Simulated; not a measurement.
System: Al₃Cu, space group Pm-3m (No. 221).

Starting cell:
```cif
data_structure
_symmetry_space_group_name_H-M 'P 1'
_symmetry_Int_Tables_number 1
_cell_length_a 3.9242
_cell_length_b 3.9242
_cell_length_c 3.9242
_cell_angle_alpha 90.000
_cell_angle_beta 90.000
_cell_angle_gamma 90.000
_cell_volume 60.43
loop_
_atom_site_label
_atom_site_type_symbol
_atom_site_fract_x
_atom_site_fract_y
_atom_site_fract_z
_atom_site_occupancy
Cu1 Cu 0.00000 0.00000 0.00000 1
Al1 Al 0.50000 0.50000 0.00000 1
Al2 Al 0.50000 0.00000 0.50000 1
Al3 Al 0.00000 0.50000 0.50000 1
```

How it was computed, with an electronic-structure code: all-electron LAPW DFT, no spin polarisation; energies at scaled volumes of the given cell, shape and fractions fixed, counted from the fit's minimum, third-order Birch-Murnaghan fit. Level: PBEsol.

```
         setting                                   value
          k mesh                                   7×7×7
     occupations                             Fermi–Dirac
  smearing width                                 0.05 eV
      potentials  all electron LAPW, scalar relativistic
program settings               basis error eV/atom 0.001
```

Describe the result: the energy and pressure against volume. The volume takes the values 14.20, 14.50, 14.80, 15.11, 15.41, 15.71, 16.01 Å³/atom.

A third-order Birch–Murnaghan fit gives V0 = 14.71 Å³/atom, B0 = 101 GPa and B′ = 4.4. The energy is 5.96 meV/atom at volume 14.20 Å³/atom and 31.30 meV/atom at 16.01 Å³/atom; the lowest computed point is at volume 14.80 Å³/atom (0.19 meV/atom), in a single well. The pressure falls from 3.87 GPa at volume 14.20 Å³/atom to −7.13 GPa at 16.01 Å³/atom, and changes sign near 14.72 Å³/atom.

```csv
volume (Å³/atom),energy (meV/atom),pressure (GPa)
14.20,5.96,3.87
14.50,0.96,1.50
14.80,0.19,-0.63
15.11,3.22,-2.53
15.41,9.64,-4.24
15.71,19.11,-5.76
16.01,31.30,-7.13
```

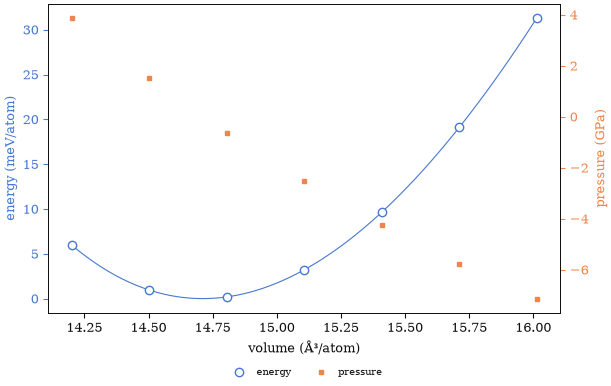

Run time: the PBEsol equation of state behind this (4 atoms in its input) took 36 s on 2 threads of Arm Neoverse V2. The host was shared with other jobs. The program was a development build.
